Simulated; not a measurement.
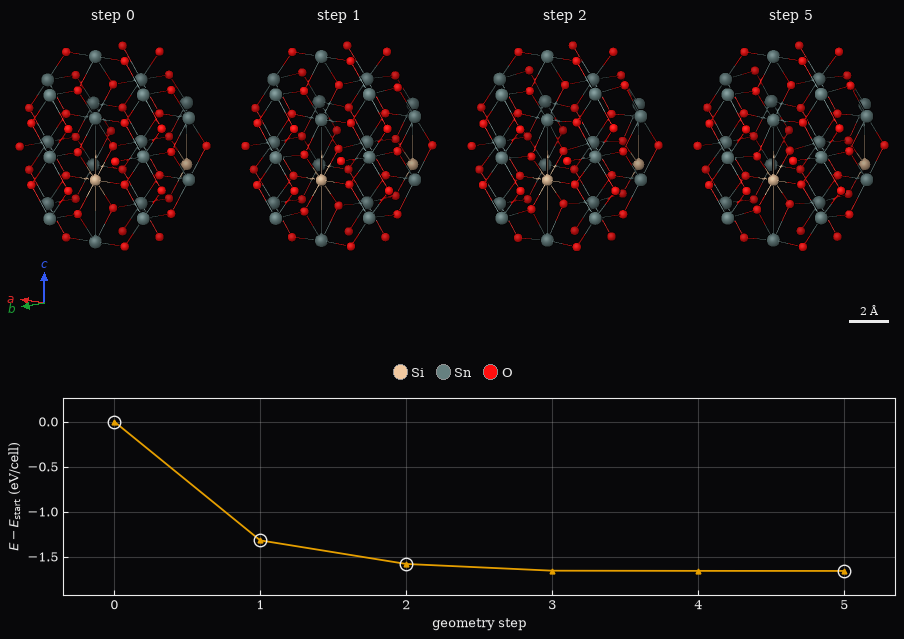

Frames of a relaxation of a defect cell of composition SiSn7O16, marked on the history of the run. Style: ball-and-stick. Shown: the atoms within 5.8 Å of the atom that moves most (axes of the conventional cell (2 times the calculation's cell) (origin shifted)), from a free direction. Lengths and directions refer to the drawn axes.

These are results of DFT PBE, scalar-relativistic, plane waves, PAW, not measurements. Set-up: plane-wave cutoff 420 eV; k-point mesh 3 × 3 × 3; occupations gaussian; smearing width 0.02 eV; no spin polarisation; atoms relaxed in a fixed cell; force threshold 0.03 eV/Å; at most 40 steps.

**Describe the path.**

The largest moves, 0.24 Å, are those of O atoms. By element the largest moves are O 0.24 Å, Sn 0.09 Å. Si stays in place. The cell doesn't change. Some distances before and after: O–Si 2.089 → 1.857 Å, O–Sn 2.093 → 2.198 Å, O–Si 2.093 → 1.992 Å, Si–Sn 3.238 → 3.145 Å. Bond angles that change, for instance: O–Sn–O 180.0° → 170.3°, Sn–O–Sn 129.2° → 120.1°, O–Sn–O 78.4° → 70.0°. Over 5 geometry steps the energy falls by 1.659 eV per cell of the calculation. Largest force component: 2 eV/Å at the start, 0.0083 eV/Å at the end. The run took 22 s on 8 threads of Arm Neoverse V2, on a shared host, peak memory 1.7 GiB. From step 0 to 1: O atoms move most (0.14 Å), energy −1.319 eV per cell of the calculation. From step 1 to 2: O atoms move most (0.13 Å), energy −0.262 eV per cell of the calculation. From step 2 to 5: O atoms move most (0.03 Å), energy −77.5 meV per cell of the calculation.

Limits of the set-up: the periodic images lie only 6.8 Å apart, so the values are limited by the cell's size.
